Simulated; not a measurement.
## Mo$_{8}$Te$_{16}$H (charge +1): geometry relaxation (part 3 of 3)

Mo$_{8}$Te$_{16}$H (defect cell, 25 atoms in the cell, total charge +1); DFT PBE, scalar-relativistic, plane waves, PAW, no spin polarisation; cutoff 420 eV, 2×2×2 k-mesh, Gaussian smearing of 0.01 eV. The structure derives from a Materials Project entry. It belongs to a series of runs on one base structure; here: H interstitial, charge +1, atoms relaxed at the host's cell.

## Output, continued
```
  k-point 7: bands = ["-50.6447", "-50.6387", "-50.6343", "-50.5982", "-49.8209", "-49.8175", "-49.8135", "-49.8088", "-27.4115", "-27.3939", "-27.3924", "-27.3034", "-27.3022", "-26.3992", "-26.3959", "-26.3937", "-26.3874", "-26.3867", "-26.3826", "-26.3720", "-26.3687", "-26.3561", "-26.3532", "-26.3453", "-26.3449", "-26.3437", "-26.3427", "-26.3404", "-26.3374", "-26.3367", "-26.3314", "-26.3308", "-26.3298", "-26.3202", "-26.3187", "-26.3053", "-26.3031", "-26.3011", "-26.3009", "-26.2963",
      "-26.2949", "-26.2930", "-26.2853", "-26.2832", "-26.2797", "-26.2580", "-26.2547", "-26.2513", "-25.6684", "-25.6655", "-25.6559", "-25.6543", "-25.6461", "-25.6439", "-25.6233", "-25.6218", "-25.6210", "-25.6177", "-25.6130", "-25.6115", "-25.6023", "-25.6000", "-25.5972", "-25.5922", "-25.5915", "-25.5870", "-25.5854", "-25.5850", "-25.5800", "-25.5792", "-25.5787", "-25.5751", "-25.5736", "-25.5705", "-25.5637", "-25.5444", "-25.5436", "-25.5423", "-25.5350", "-25.5327",
      "-25.5322", "-25.5311", "-25.5297", "-25.5282", "-25.5088", "-25.4997", "-25.4964", "-25.4958", "-24.8039", "-24.7857", "-24.7647", "-24.7423", "-24.7391", "-24.7187", "-24.6981", "-24.6959", "-24.6801", "-24.6694", "-24.6600", "-24.6481", "-23.9423", "-23.9419", "-23.9294", "-23.9286", "-23.9024", "-23.9009", "-23.8989", "-23.8952", "-23.8829", "-23.8818", "-23.8499", "-23.8496", "-2.3543", "-1.5847", "-1.1718", "-0.9636", "-0.8766", "-0.8259", "-0.7155", "-0.4873",
      "-0.2628", "-0.2060", "-0.1836", "-0.1701", "0.2079", "0.2221", "0.5585", "0.5630", "4.1426", "5.4178", "5.5767", "5.9432", "6.0061", "6.0099", "6.2607", "6.3581", "6.4035", "6.5843", "6.6078", "6.6216", "6.7870", "6.8218", "7.0029", "7.0483", "7.1299", "7.1934", "7.2524", "7.3816", "7.4758", "7.5127", "7.7153", "7.7374", "7.7872", "7.8061", "7.9514", "7.9995", "8.0629", "8.0793", "8.1973", "8.2669",
      "8.3111", "8.3166", "8.4182", "8.7271", "8.8193", "8.9488", "8.9603", "9.1059", "9.1996", "9.2180", "9.2248", "9.3175", "9.4191", "9.4234", "9.5665", "9.7095", "9.7347", "9.8575", "9.8639", "9.9576", "10.1238", "10.1297", "10.5619", "10.5749", "11.3039", "11.3735", "11.5325", "11.5899", "11.7115", "11.7958", "12.0295", "12.0310", "12.1210", "12.1377", "12.1744", "12.3396", "12.3438", "12.4019", "12.5721", "12.6340",
      "12.6616", "12.6668", "12.9348", "12.9451", "13.0012", "13.0073", "13.0159", "13.1459", "13.2860", "13.4575", "13.5929", "13.8564", "14.3280", "14.3364", "14.3469", "14.4436", "14.6011", "15.5193", "15.7971", "16.2252", "16.2856"]
--- Relaxed structure (11 steps of the walk, 10 accepted, 0 SCFs on fresh bases) ---
  F+E_penalty+E_count = -151359.67393717 eV   max|allowed force component| = 1.737e-2 eV/Å
  atoms:
    - { symbol: Te, position: [0.15505673779556764, 0.3453505191909233, 0.3621030567946723] }
    - { symbol: Te, position: [0.6558047208451231, 0.34509593356283197, 0.36202278180668135] }
    - { symbol: Te, position: [0.15545415935795415, 0.8453131821465827, 0.35620678704544284] }
    - { symbol: Te, position: [0.6554755228669542, 0.845693908385396, 0.3620891877259004] }
    - { symbol: Te, position: [0.3289202434626432, 0.1665724633423352, 0.8735131068359311] }
    - { symbol: Te, position: [0.8296169120442508, 0.16764678787479018, 0.8739724151898262] }
    - { symbol: Te, position: [0.32942854566111635, 0.6678929638454418, 0.8735196498863209] }
    - { symbol: Te, position: [0.8305422694419328, 0.6682871884713495, 0.8735051116992051] }
    - { symbol: Te, position: [0.3299012983848831, 0.1680316091552213, 0.6380088410280245] }
    - { symbol: Te, position: [0.829587428036198, 0.1677302088343432, 0.638012671914668] }
    - { symbol: Te, position: [0.3299098901620611, 0.6673300733874208, 0.6378998481029066] }
    - { symbol: Te, position: [0.8291936739758037, 0.6673266572007832, 0.6379837928313901] }
    - { symbol: Te, position: [0.15319333805646632, 0.3439708686183569, 0.12163645278765506] }
    - { symbol: Te, position: [0.6566693787338082, 0.34402823840916236, 0.1218247061444068] }
    - { symbol: Te, position: [0.15526029270250755, 0.8458849994064592, 0.137056633530278] }
    - { symbol: Te, position: [0.6567600815128116, 0.8475736558423845, 0.12160393551136132] }
    - { symbol: Mo, position: [0.1625343289820942, 0.3341181852283061, 0.7560853561878743] }
    - { symbol: Mo, position: [0.6631678605999706, 0.33409187342793123, 0.7561751490455944] }
    - { symbol: Mo, position: [0.16305399683875152, 0.8341016057500146, 0.7554757392574838] }
    - { symbol: Mo, position: [0.663152241870233, 0.8347336343407332, 0.7560620074927482] }
    - { symbol: Mo, position: [0.3289133879321188, 0.19253996125609146, 0.2416852900171206] }
    - { symbol: Mo, position: [0.8222625170498452, 0.1784773892473483, 0.2423600976723154] }
    - { symbol: Mo, position: [0.32906237622741913, 0.6717840334353411, 0.2414264583635846] }
    - { symbol: Mo, position: [0.8082965465350279, 0.6719269406220185, 0.2416208713015882] }
    - { symbol: H, position: [0.1523099768244583, -0.14716922898156537, 0.025519677027021216] }
```

## Trajectory as extended XYZ (Å, eV, eV/Å), 4 of the 11 frames kept, from step=1 to step=11
```
25
Lattice="3.5567 -6.1603 0.0000 -7.1133 -0.0000 0.0000 0.0000 0.0000 -15.3316" Properties=species:S:1:pos:R:3:forces:R:3 step=1 energy=-151359.24007
Te   -1.7853   -1.0171   -5.5970    0.0033  -0.0042  -0.1038
Te   -0.0292   -4.0891   -5.5805   -0.0364   0.0118   0.0105
Te   -5.3543   -1.0148   -5.5811    0.0036   0.0097  -0.0396
Te   -3.5678   -4.1043   -5.5969    0.0168  -0.0001  -0.0786
Te   -0.0194   -2.0212  -13.3140   -0.0437  -0.0633   0.0309
Te    1.7309   -5.0896  -13.3239    0.2325  -0.2211   0.0477
Te   -3.5796   -2.0366  -13.3139    0.0124   0.0203  -0.0526
Te   -1.7846   -5.0905  -13.3406   -0.1416  -0.1693   0.2860
Te   -0.0219   -2.0369   -9.6957    0.0134   0.0115   0.0123
Te    1.7594   -5.1191   -9.6950   -0.0049  -0.0005   0.0456
Te   -3.5789   -2.0370   -9.6979    0.0024  -0.0123   0.0104
Te   -1.8004   -5.1174   -9.6957   -0.0069  -0.0192  -0.0068
Te   -1.8283   -1.0111   -1.9739    0.0760   0.0010  -0.0386
Te   -0.0218   -4.0936   -1.9646   -0.0689  -0.0086   0.1274
Te   -5.4551   -0.9817   -1.8962   -0.0223   0.1990  -0.1168
Te   -3.6003   -4.0803   -1.9529    0.0921  -0.0291  -0.2323
Mo   -1.7994   -1.0099  -11.5063   -0.1667   0.1917  -0.1076
Mo   -0.0185   -4.0926  -11.5006    0.0234   0.0682  -0.0239
Mo   -5.3583   -1.0096  -11.5058    0.1469   0.1228  -0.1454
Mo   -3.5786   -4.0916  -11.5063   -0.0932   0.0836  -0.1531
Mo   -0.0203   -2.0283   -3.7629   -0.1154  -0.2415  -0.0102
Mo    1.7505   -5.1168   -3.7791   -0.1543   0.1096   0.0089
Mo   -3.5627   -2.0488   -3.8204   -0.1060  -0.0282   0.3867
Mo   -1.8094   -5.1274   -3.7632    0.0908   0.1116   0.1431
H     0.5000   -0.2958   -0.7280    0.2468  -0.1436  -0.0002
25
Lattice="3.5567 -6.1603 0.0000 -7.1133 -0.0000 0.0000 0.0000 0.0000 -15.3316" Properties=species:S:1:pos:R:3:forces:R:3 step=4 energy=-151359.35072
Te   -1.8105   -1.0154   -5.5934   -0.0241   0.0084   0.0032
Te   -0.0396   -4.0863   -5.5992   -0.0093   0.0015  -0.0195
Te   -5.3655   -1.0116   -5.5606   -0.0228   0.0123   0.0142
Te   -3.5833   -4.0879   -5.5930   -0.0212   0.0120   0.0015
Te   -0.0283   -2.0328  -13.3073   -0.0012   0.0133  -0.0051
Te    1.7556   -5.1121  -13.3364   -0.0046   0.0067  -0.0162
Te   -3.5810   -2.0309  -13.3416   -0.0040   0.0032  -0.0116
Te   -1.8021   -5.1063  -13.3075   -0.0066   0.0041  -0.0122
Te   -0.0238   -2.0277   -9.7144   -0.0029   0.0066  -0.0159
Te    1.7568   -5.1128   -9.6873   -0.0034   0.0076  -0.0027
Te   -3.5812   -2.0313   -9.6935   -0.0049   0.0066  -0.0043
Te   -1.8044   -5.1125   -9.7140   -0.0027   0.0078  -0.0147
Te   -1.8185   -1.0010   -1.9689    0.0040   0.0051   0.0226
Te   -0.0314   -4.0910   -1.9348   -0.0053   0.0037  -0.0031
Te   -5.4536   -0.9615   -1.9720   -0.0485   0.0281  -0.1161
Te   -3.6002   -4.0884   -1.9689   -0.0051  -0.0078   0.0285
Mo   -1.8247   -0.9920  -11.5154    0.0175  -0.0148  -0.0031
Mo   -0.0010   -4.0967  -11.5079   -0.0035  -0.0086  -0.0048
Mo   -5.3412   -1.0126  -11.5169   -0.0220  -0.0095   0.0064
Mo   -3.6011   -4.0717  -11.5158    0.0069  -0.0082   0.0029
Mo   -0.0527   -2.0544   -3.7664   -0.0631   0.0210   0.0158
Mo    1.7251   -5.1046   -3.7800    0.0263  -0.0164  -0.0039
Mo   -3.5732   -2.0466   -3.7797    0.0174  -0.0032   0.0554
Mo   -1.8056   -5.0922   -3.7652   -0.0458   0.0538  -0.0010
H     0.6520   -0.3805   -0.6523    0.2291  -0.1334   0.0836
25
Lattice="3.5567 -6.1603 0.0000 -7.1133 -0.0000 0.0000 0.0000 0.0000 -15.3316" Properties=species:S:1:pos:R:3:forces:R:3 step=8 energy=-151359.61513
Te   -1.8777   -0.9849   -5.5971   -0.0212   0.0172   0.0013
Te   -0.0739   -4.0665   -5.6062   -0.0204   0.0154   0.0120
Te   -5.4204   -0.9793   -5.5140   -0.0220   0.0127  -0.0095
Te   -3.6446   -4.0452   -5.5976   -0.0258   0.0133   0.0017
Te   -0.0233   -2.0215  -13.3366    0.0091  -0.0033  -0.0267
Te    1.7525   -5.1107  -13.3463   -0.0115   0.0116  -0.0125
Te   -3.5853   -2.0287  -13.3430    0.0023  -0.0009   0.0018
Te   -1.8111   -5.1176  -13.3351    0.0142   0.0057  -0.0358
Te   -0.0296   -2.0292   -9.7307    0.0009  -0.0051   0.0033
Te    1.7492   -5.1078   -9.7243   -0.0012  -0.0026  -0.0127
Te   -3.5824   -2.0294   -9.7245    0.0020  -0.0036  -0.0011
Te   -1.8061   -5.1063   -9.7306    0.0030  -0.0022   0.0019
Te   -1.8603   -0.9701   -1.9185    0.0068   0.0239   0.0320
Te   -0.0654   -4.0706   -1.9310   -0.0363   0.0213   0.0187
Te   -5.4687   -0.9501   -2.1376   -0.1465   0.0705   0.5277
Te   -3.6481   -4.0666   -1.9189   -0.0215  -0.0203   0.0388
Mo   -1.8098   -0.9980  -11.5374    0.0075  -0.0086   0.0008
Mo   -0.0220   -4.0851  -11.5391   -0.0145   0.0032  -0.0129
Mo   -5.3581   -1.0048  -11.5312   -0.0037  -0.0017   0.0069
Mo   -3.5901   -4.0809  -11.5370    0.0101  -0.0022   0.0008
Mo   -0.1613   -2.0441   -3.7648   -0.0187  -0.0288   0.0033
Mo    1.7028   -5.0920   -3.7693   -0.0432   0.0247   0.0105
Mo   -3.5890   -2.0371   -3.7291    0.0527  -0.0253  -0.1472
Mo   -1.8691   -5.0009   -3.7650    0.0202   0.0340   0.0026
H     1.2586   -0.7333   -0.4275    0.2585  -0.1492  -0.4047
25
Lattice="3.5567 -6.1603 0.0000 -7.1133 -0.0000 0.0000 0.0000 0.0000 -15.3316" Properties=species:S:1:pos:R:3:forces:R:3 step=11 energy=-151359.67394
Te   -1.9051   -0.9552   -5.5516    0.0002   0.0014   0.0073
Te   -0.1223   -4.0400   -5.5504    0.0025  -0.0016  -0.0029
Te   -5.4601   -0.9576   -5.4612    0.0034  -0.0019  -0.0021
Te   -3.6844   -4.0379   -5.5514   -0.0012  -0.0011   0.0071
Te   -0.0150   -2.0263  -13.3924   -0.0020  -0.0004   0.0049
Te    1.7581   -5.1107  -13.3994   -0.0008   0.0006   0.0044
Te   -3.5793   -2.0294  -13.3925   -0.0003   0.0004   0.0064
Te   -1.7998   -5.1164  -13.3922   -0.0004   0.0022   0.0048
Te   -0.0219   -2.0323   -9.7817   -0.0021   0.0008  -0.0032
Te    1.7574   -5.1105   -9.7818   -0.0008   0.0006  -0.0038
Te   -3.5736   -2.0324   -9.7800    0.0001   0.0001  -0.0030
Te   -1.7977   -5.1081   -9.7813   -0.0016   0.0016  -0.0034
Te   -1.9019   -0.9437   -1.8649    0.0005  -0.0048   0.0025
Te   -0.1116   -4.0453   -1.8678   -0.0037   0.0017   0.0093
Te   -5.4648   -0.9565   -2.1013   -0.0018   0.0011  -0.0057
Te   -3.6932   -4.0459   -1.8644    0.0046   0.0015   0.0026
Mo   -1.7986   -1.0013  -11.5920   -0.0021   0.0023   0.0015
Mo   -0.0178   -4.0853  -11.5934    0.0007  -0.0004   0.0033
Mo   -5.3533   -1.0045  -11.5827   -0.0006   0.0002  -0.0095
Mo   -3.5791   -4.0852  -11.5916   -0.0030   0.0009   0.0016
Mo   -0.1998   -2.0262   -3.7054    0.0011  -0.0049   0.0025
Mo    1.6549   -5.0654   -3.7158   -0.0010   0.0005  -0.0091
Mo   -3.6083   -2.0271   -3.7015    0.0023  -0.0012  -0.0011
Mo   -1.9048   -4.9794   -3.7044    0.0047   0.0013   0.0028
H     1.5886   -0.9383   -0.3913    0.0014  -0.0007  -0.0174
```

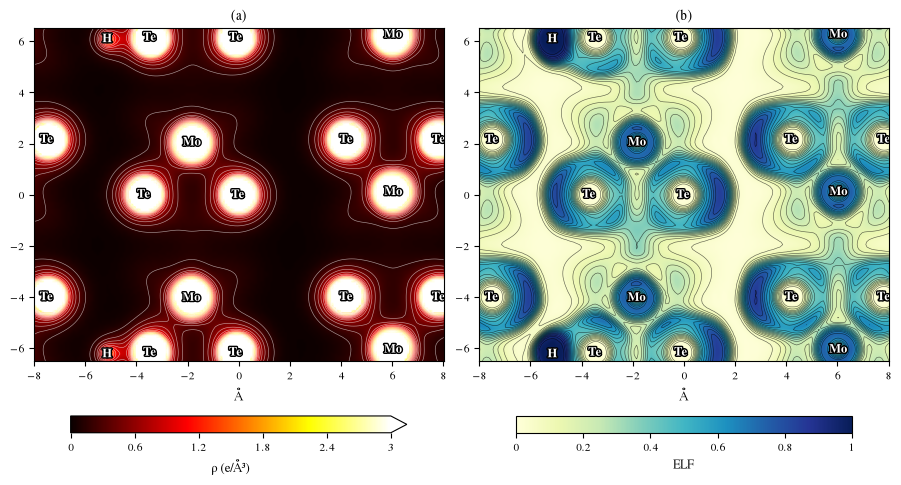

**Figure 1.** (a) valence electron density; (b) ELF on the (110) plane of the calculation cell. Te–H (1.71 Å): ρ at the midpoint is about 1 e/Å³, with its minimum of 0.85 e/Å³ about 1.0 Å from Te; the ELF climbs to about 1 towards the hydrogen. Te–Mo (2.67 Å): ρ is about 0.47 e/Å³ halfway; the ELF peaks at about 0.65 between the atoms. Te–Mo (2.75 Å): ρ at the midpoint is about 0.43 e/Å³; the ELF is about 0.55 at the midpoint. Away from the nuclei the density in this plane falls to 0.006 e/Å³ at its lowest. The strong features right at Mo lie inside the PAW spheres (semicore, d or f shells) and say nothing about bonding. The plotted fields are those of the smooth pseudo-waves, so they aren't physical inside the PAW spheres.

The PBE relaxation behind this (25 atoms in its input) needed 5.1 min of wall time on 4 threads of Intel Xeon Platinum 8375C (Ice Lake), with a peak memory of 3.3 GiB. Command: `dft run input.yaml --threads 4 --pin off --max-ram 10240MiB --backend cpu --events-out ev --progress --plain --runs-dir out`. The machine was shared, and the program was a development build.
